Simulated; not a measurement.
```cif
data_structure
_symmetry_space_group_name_H-M 'P 1'
_symmetry_Int_Tables_number 1
_cell_length_a 5.6843
_cell_length_b 5.6843
_cell_length_c 6.0328
_cell_angle_alpha 90.000
_cell_angle_beta 118.107
_cell_angle_gamma 90.000
_cell_volume 171.94
loop_
_atom_site_label
_atom_site_type_symbol
_atom_site_fract_x
_atom_site_fract_y
_atom_site_fract_z
_atom_site_occupancy
Hf1 Hf 0.50000 0.50000 0.00000 1
Hf2 Hf 0.00000 0.00000 0.00000 1
Hf3 Hf 0.00000 0.75000 0.50000 1
Hf4 Hf 0.50000 0.25000 0.50000 1
O1 O 0.79828 0.75000 0.09655 1
O2 O 0.29828 0.25000 0.09655 1
O3 O 0.29828 0.50000 0.59655 1
O4 O 0.79828 0.00000 0.59655 1
O5 O 0.20172 0.75000 0.90345 1
O6 O 0.70172 0.25000 0.90345 1
O7 O 0.70172 0.50000 0.40345 1
O8 O 0.20172 0.00000 0.40345 1
```

Space group I4₁/amd; a cell that goes back to a database of computed crystals (as listed there, or changed since), not necessarily the ambient phase.

Theory: DFT PBE, scalar-relativistic, plane waves, PAW.

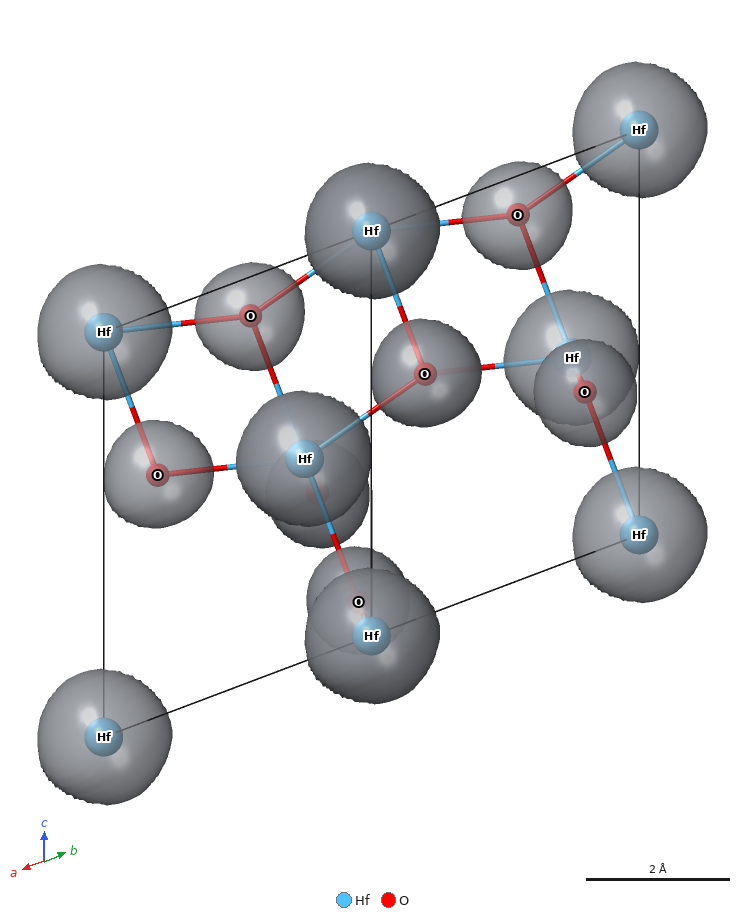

HfO₂. Isosurface of the valence pseudo-density at 1 e/Å³ (grey), seen along [110]. Sticks mark near contacts.

> What does this surface tell about the bonding?

At this value the density breaks into separate islands; it holds about 80 % of the electrons treated as valence (semicore included). It bridges none of the near contacts. It is pinched off along the sampled Hf–O (2.07 Å) and Hf–O (2.15 Å) contacts. On the grid the lowest density along these lines, outside the cores, is 0.73 e/Å³ (Hf–O, 2.07 Å) and 0.61 e/Å³ (Hf–O, 2.15 Å).

> Does the calculation make it a metal, or give it a gap?

It is gapped, with a Kohn–Sham gap of 4.4 eV on the k-point mesh (the band edges may lie off the mesh, which would make the gap smaller).

Time and hardware: a run of the PBE cell relaxation behind this (12 atoms in its input) needed 42 s of wall time on 2 threads of Intel Xeon Platinum 8375C (Ice Lake), with a peak memory of 0.86 GiB. The command was `dft run input.yaml --threads 2 --pin off --max-ram 5120MiB --backend cpu --events-out ev --progress --plain --runs-dir out`. The host was shared with other jobs. The program was a development build.
